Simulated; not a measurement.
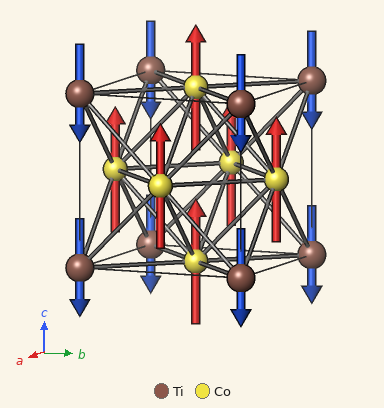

View slightly off an axis, drawn as a ball-and-stick model. The edges of the simulation cell are marked. Arrows are the site magnetic moments above 0.25 μB; longer means larger, and red and blue are up and down (without spin-orbit coupling the axis itself is arbitrary).

This is the state reached for TiCo3. Theory: DFT PBE, scalar-relativistic, plane waves, PAW. Numerical settings: a kinetic-energy cutoff of 420 eV, a 12×12×12 mesh of k-points, Gaussian smearing of 0.2 eV, collinear spins.

### What do the arrows say about the order?

Ferrimagnetic (within this cell). Site moments: 1 Ti −0.4 μB and 3 Co +1.1 μB. The net spin moment of the whole cell is 2.6 μB.

Provenance: a structure as deposited in the Crystallography Open Database. A relaxation with DFT PBE, scalar-relativistic, plane waves, PAW gave the geometry drawn.

Timing: the PBE cell relaxation behind this (4 atoms in its input) took 39 s (wall time) on 2 threads of Intel Xeon Platinum 8488C (Sapphire Rapids), with a peak memory of 0.62 GiB. The host was shared with other jobs. The program was a development build.
